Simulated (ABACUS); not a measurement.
# Pd: 7 runs along one coordinate

System: Pd (Fm-3m, 1 atom in the cell).
Method: Kohn-Sham DFT of a periodic cell, PBEsol, PseudoDojo NC SR 0.4.1 PBEsol standard, no spin polarisation (ABACUS 3.10.1).

The 7 runs differ only in the geometry, by an even scaling of the cell at fixed fractional positions. The structure derives from an entry of the Crystallography Open Database.

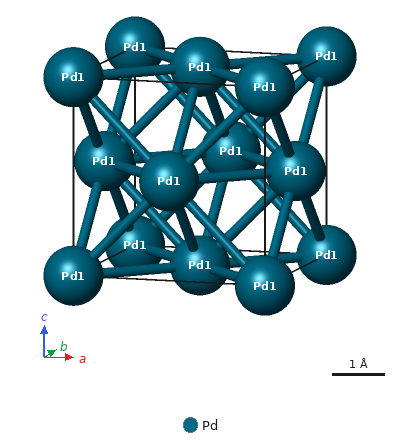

Figure 1. The structure of run 4 (ball-and-stick view of the cell 4 times as large as that of the calculation, set on its symmetry axes, seen slightly off an axis; atoms are numbered from 1 in the order of the input). An atom can appear more than once, as a periodic image.

### The input of run 4
```
INPUT_PARAMETERS
suffix              Pd
calculation         scf
basis_type          pw
pseudo_dir          ./
symmetry            1
dft_functional      pbesol
ecutwfc             82
pseudo_rcut         7
nspin               1
nbands              13
ks_solver           dav
smearing_method     fd
smearing_sigma      0.00367493
scf_thr             1e-08
scf_nmax            100
mixing_type         broyden
mixing_beta         0.7
cal_force           1
cal_stress          1
kpar                4
```

### File STRU of run 4
```
ATOMIC_SPECIES
Pd 106.4200 Pd.upf

LATTICE_CONSTANT
1.8897261246

LATTICE_VECTORS
0.0000000000 1.9465000000 1.9465000000
1.9465000000 0.0000000000 1.9465000000
1.9465000000 1.9465000000 0.0000000000

ATOMIC_POSITIONS
Direct

Pd
0.0
1
0.0000000000 0.0000000000 0.0000000000 1 1 1
```

### File KPT of run 4
```
K_POINTS
0
Gamma
12 12 12 0 0 0
```

Command:
```bash
OMP_NUM_THREADS=1 mpirun -np 4 abacus > log
```

Run 3 differs from it as follows:
```diff
-0.0000000000 1.9465000000 1.9465000000
-1.9465000000 0.0000000000 1.9465000000
-1.9465000000 1.9465000000 0.0000000000
+0.0000000000 1.9334358480 1.9334358480
+1.9334358480 0.0000000000 1.9334358480
+1.9334358480 1.9334358480 0.0000000000
```

### Results, with one run withheld

| run | volume per atom (Å³) | free energy per atom, from the lowest run given (meV) | pressure (GPa) |
| --- | --- | --- | --- |
| 1 | 13.865 | 19.48 | 11.02 |
| 2 | 14.160 | 4.23 | 5.71 |
| 3 | 14.455 | ? | ? |
| 4 | 14.750 | 0.00 | −3.00 |
| 5 | 15.045 | 8.86 | −6.55 |
| 6 | 15.340 | 23.81 | −9.56 |
| 7 | 15.635 | 44.08 | −12.31 |

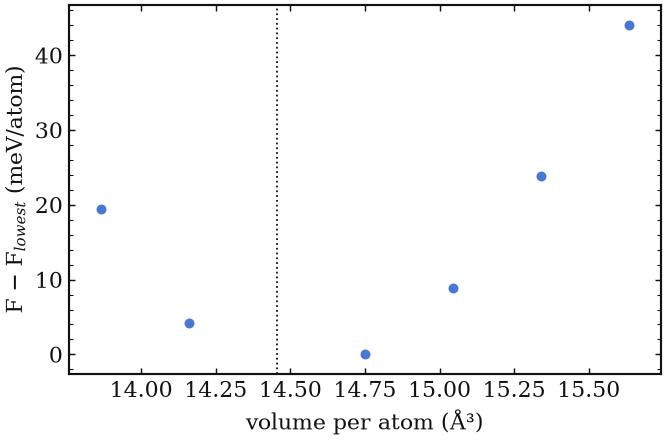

Figure 2. Free energy per atom of the runs given; the dotted line marks run 3.

What should run 3 give?

A cubic polynomial in V^(−2/3) (the Birch–Murnaghan form), fitted to the 6 runs given, misses them by under 0.01 meV per atom. With x = V^(−2/3) − 0.16606 Å⁻², it reads F = 0.54576 − 2793.4 x + 7.2565e+05 x² + 3.6358e+06 x³ (meV per atom). At run 3 it gives −1.88 meV per atom, and the run itself gives −1.88. The slope of the fit gives a pressure −dF/dV of 1.05 GPa there, and the run prints 1.13 GPa. The two needn't agree exactly: the fit is approximate, and the printed stress carries an error of its own. The fit has its minimum at 14.528 Å³ per atom, where V d²F/dV² gives 206 GPa: the bulk modulus at this level, since symmetry fixes the shape and the positions.

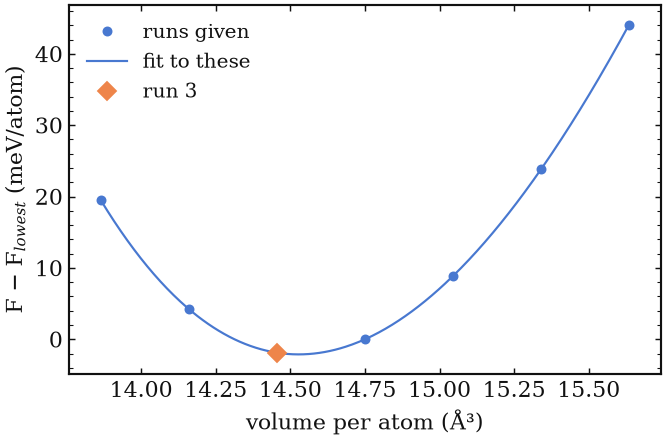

Figure 3. The fit and the withheld run.

### Some lines of the output (run 3)
```
[...]
 E_Fermi        1.4916502901         20.2949433684
 E_Fermi        1.4817870934         20.1607476937
 E_Fermi        1.4818123798         20.1610917325
 E_Fermi        1.4825240604         20.1707746441
 E_Fermi        1.4825579406         20.1712356067
 E_Fermi        1.4820903355         20.1648735133
 E_Fermi        1.4819651209         20.1631698818
 E_Fermi        1.4822080622         20.1664752669
 E_KS(sigma->0) -269.7246767077      -3669.7924944324
 E_Fermi        1.4822188304         20.1666217760
 final etot is -3669.8019926 eV
 EFERMI = 20.166621776 eV
 TOTAL-PRESSURE: 11.347949 KBAR
 !FINAL_ETOT_IS -3669.8019926191618652 eV
```

Run times: 7 timed runs behind this (PBEsol equation of state) took 2.5 to 4.4 s of wall time each (median 3.8 s), on 4 MPI ranks of Intel Xeon 6975P-C (Granite Rapids). The hosts were shared, so the times are rough.
